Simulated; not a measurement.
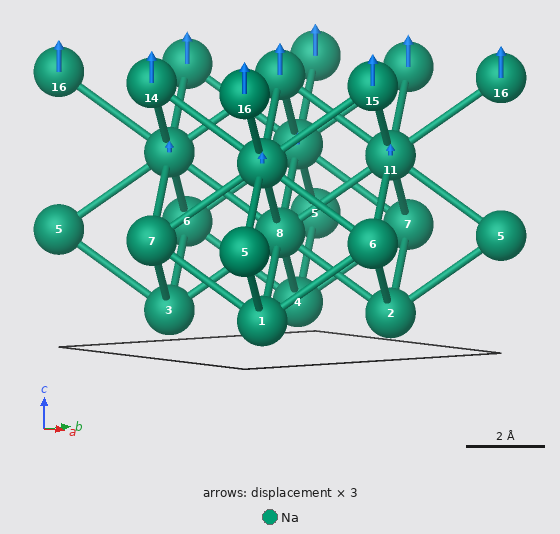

This is a constrained relaxation of a slab of composition Na (cut from the Im-3m phase). The starting structure is drawn; blue arrows show the displacements, magnified 3 times.

Style: ball-and-stick. Shown: the cell of the calculation, outlined in the plane, without the vacuum (origin shifted), from a free direction.

Case: clean slab, lower planes held. The slab is the (1 0 0) face of Na. 8 atoms are held fixed.

The calculation used DFT PBE+D3(BJ), scalar-relativistic, plane waves, PAW. Set-up: plane-wave cutoff 420 eV; k-point mesh 3 × 3 × 1; occupations gaussian; smearing width 0.1 eV; no spin polarisation; dipole correction; atoms relaxed in a fixed cell; force threshold 0.03 eV/Å; at most 70 steps.

Q: What happened in the run?

A: After 3 geometry steps the energy has fallen by 43.9 meV per cell of the calculation. Largest force component left free by the constraints: 0.093 eV/Å at the start, 0.0017 eV/Å at the end. The largest moves, 0.28 Å, are those of Na atoms. The lattice vectors keep their values. Near-neighbour distances that change, for instance: Na–Na 3.532 → 3.636 Å, Na–Na 3.532 → 3.591 Å. Among the angles between lasting bonds that change: Na–Na–Na 109.5° → 104.9°, Na–Na–Na 70.5° → 68.2°.

Time and hardware: a run of the PBE+D3(BJ) relaxation behind this (16 atoms in its input) took 45 s (wall time) on 4 threads of Arm Neoverse V1, with a peak memory of 1.9 GiB. Launch command: `dft run input.yaml --threads 4 --pin off --max-ram 10240MiB --backend cpu --events-out ev --progress --plain --runs-dir out`. The host was shared, so the time is rough. The program was a development build.
